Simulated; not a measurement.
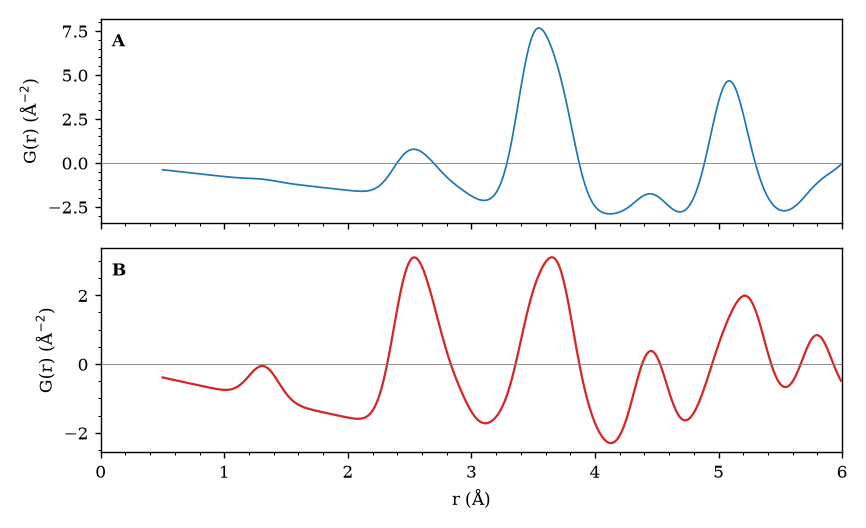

Two calculated pair distribution functions of the same structure of Y4C5, one with X-ray weights (atomic numbers) and one with neutron weights (tabulated coherent scattering lengths, natural isotope mix where the element has one), both with peak width σ = 0.12 Å. Basis of the simulation: coordinates from a relaxation with DFT PBE, scalar-relativistic, plane waves, PAW.

```yaml
crystal:
  lattice:
    - [6.59722, 0.00000, 0.00000]
    - [0.00000, 11.97629, 0.00000]
    - [0.00000, 0.00000, 3.67225]
  atoms:
    - { symbol: Y, position: [0.25634, 0.54272, 0.00000] }
    - { symbol: Y, position: [0.74366, 0.45728, 0.00000] }
    - { symbol: Y, position: [0.75634, 0.95728, 0.00000] }
    - { symbol: Y, position: [0.24366, 0.04272, 0.00000] }
    - { symbol: Y, position: [0.10656, 0.80438, 0.50000] }
    - { symbol: Y, position: [0.89344, 0.19562, 0.50000] }
    - { symbol: Y, position: [0.60656, 0.69562, 0.50000] }
    - { symbol: Y, position: [0.39344, 0.30438, 0.50000] }
    - { symbol: C, position: [0.50000, 0.50000, 0.50000] }
    - { symbol: C, position: [0.00000, 0.00000, 0.50000] }
    - { symbol: C, position: [0.36085, 0.73582, 0.00000] }
    - { symbol: C, position: [0.63915, 0.26418, 0.00000] }
    - { symbol: C, position: [0.86085, 0.76418, 0.00000] }
    - { symbol: C, position: [0.13915, 0.23582, 0.00000] }
    - { symbol: C, position: [0.40113, 0.84463, 0.00000] }
    - { symbol: C, position: [0.59887, 0.15537, 0.00000] }
    - { symbol: C, position: [0.09887, 0.34463, 0.00000] }
    - { symbol: C, position: [0.90113, 0.65537, 0.00000] }
```

> Which curve is the neutron PDF?

Curve B is the neutron PDF and A the X-ray PDF. The weight that changes most is that of Y–Y (first at 3.37 Å): 0.70 for X-rays, 0.23 for neutrons.

> Give the weight with which each partial g(r) enters the total (Faber–Ziman weights, summing to 1).

| pair | X-ray | neutron |
| --- | --- | --- |
| Y–Y | 0.70 | 0.23 |
| Y–C | 0.27 | 0.50 |
| C–C | 0.03 | 0.27 |

Scattering lengths used: Y 7.75 fm, C 6.65 fm.

Time and hardware: the PBE cell relaxation behind this (18 atoms in its input) took 13 min of wall time on one thread of Arm Neoverse V1, with a peak memory of 1.3 GiB. Command: `dft run input.yaml --threads 1 --pin off --max-ram 2560MiB --backend cpu --events-out ev --progress --plain --runs-dir out`. The host was shared, and the program was a development build.
